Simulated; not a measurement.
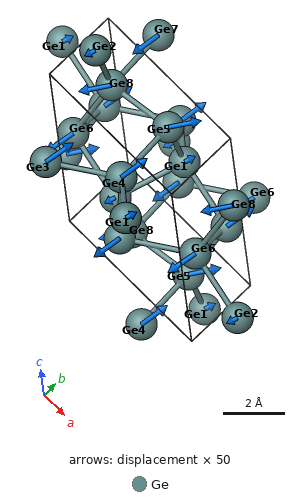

A relaxation of solid Ge (set up in R-3). The starting structure is drawn; blue arrows show the displacements (the part carried along by the change of the cell is left out), magnified 50 times.

A ball-and-stick model of the cell of the calculation, seen slightly off an axis.

Method: DFT PBEsol, scalar-relativistic, plane waves, PAW. (plane-wave cutoff 420 eV; k-point mesh 6 × 6 × 6; occupations gaussian; smearing width 0.1 eV; no spin polarisation; cell and atoms relaxed; force threshold 0.005 eV/Å; at most 80 steps)

Question: What happened in the run?

Answer: The largest moves relative to the cell, 0.023 Å, are those of Ge3, Ge4, Ge5, Ge6, Ge7 and Ge8. Ge7 goes roughly along [−2 −2 −3]. Cell: a = b = c 6.120 → 6.011 Å (−1.8 %). Volume −5.3 %. Near-neighbour distances that change, for instance: Ge1–Ge3 2.526 → 2.480 Å, Ge3–Ge4 2.540 → 2.495 Å, Ge1–Ge2 2.559 → 2.531 Å, Ge3–Ge6 2.497 → 2.483 Å. The space group stays R-3 (No. 148). The energy falls by 11.6 meV per atom in 4 accepted moves (5 points after the start). Largest force component: 0.043 eV/Å at the start, 0.0023 eV/Å at the end. The pressure goes from −3.14 to 0.01 GPa. At 1 point the geometry stayed and the basis and grid were re-selected for the new cell (energy shift of 0.2 meV per atom at most each time). Cost: 82 s on 2 threads of Arm Neoverse V2 (shared host), peak memory 0.71 GiB.
